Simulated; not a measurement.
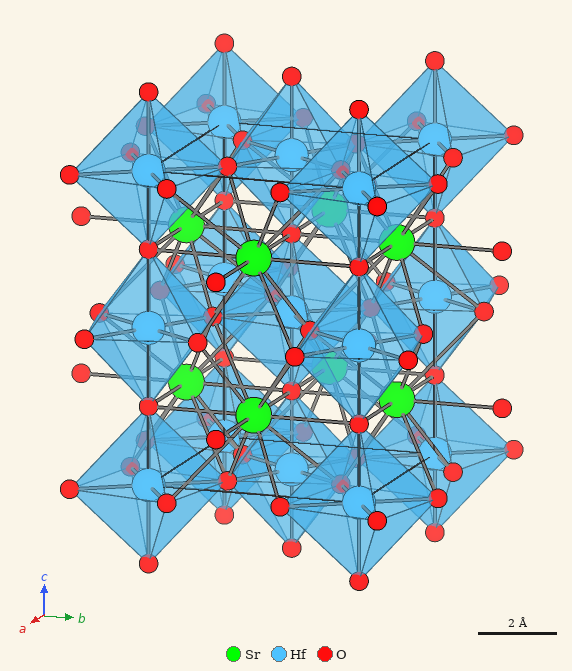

Polyhedral representation of a periodic structure, projected slightly off an axis. The lines enclose the conventional unit cell; boundary atoms appear with their images. A few atoms beyond the faces are included.

SrHfO₃, space group I4/mcm (No. 140), a = 5.743 Å, b = 5.743 Å, c = 8.294 Å, α = 90.00°, β = 90.00°, γ = 90.00°. It derives from a structure listed in the Materials Project. Earlier steps of the study may have refined or changed the cell and positions. An electronic-structure calculation with the program was run on it.

This one geometry was computed with an electronic-structure code (DFT, plane waves, PAW) at five levels of theory: r2SCAN, PBE with spin-orbit coupling, PBE0, PBE and HSE06. It was relaxed beforehand with r2SCAN.

Which level gives the highest pressure at this volume, and what does that say about its equilibrium volume?

Highest: PBE with spin-orbit coupling (3.7 GPa) and PBE (3.9 GPa), which points to the largest equilibrium volume. Lowest, with the smallest volume: r2SCAN (0.0 GPa), PBE0 (0.1 GPa) and HSE06 (0.1 GPa). Levels within 0.5 GPa of each other can't be told apart.

How does the band gap change with the level of theory?

PBE with spin-orbit coupling: a gap of 4.04 eV, direct; PBE: a gap of 4.17 eV, indirect; r2SCAN: a gap of 4.70 eV, indirect; HSE06: a gap of 5.72 eV, indirect; PBE0: a gap of 6.48 eV, indirect.

Collect the results in a table.

| level | cutoff (eV) | k-mesh of the run's cell | gap (eV) | pressure (GPa) |
| --- | --- | --- | --- | --- |
| r2SCAN | 500 | 6×6×6 | 4.70 | 0.0 |
| PBE with spin-orbit coupling | 420 | 6×6×6 | 4.04 | 3.7 |
| PBE0 | 420 | 4×4×4 | 6.48 | 0.1 |
| PBE | 420 | 6×6×6 | 4.17 | 3.9 |
| HSE06 | 420 | 4×4×4 | 5.72 | 0.1 |

Gaps are taken on the k-mesh, the band path or extra points of each run.

Time and hardware: 5 timed runs behind this (inputs of 10 atoms) needed 19 s to 6.6 min of wall time each (median 79 s), on 4 threads of Intel Xeon at 2.5 GHz (Skylake/Cascade Lake). Among them: PBE band structure, 19 s; r2SCAN single point, 24 s; PBE0 single point, 5.9 min; HSE06 single point, 6.6 min. Launch command: `dft run input.yaml --threads 4 --pin off --max-ram 6451MiB --backend cpu --events-out ev --progress --plain --runs-dir out`. Each time covers all that its run computed. The hosts were shared with other jobs. The program was a development build.
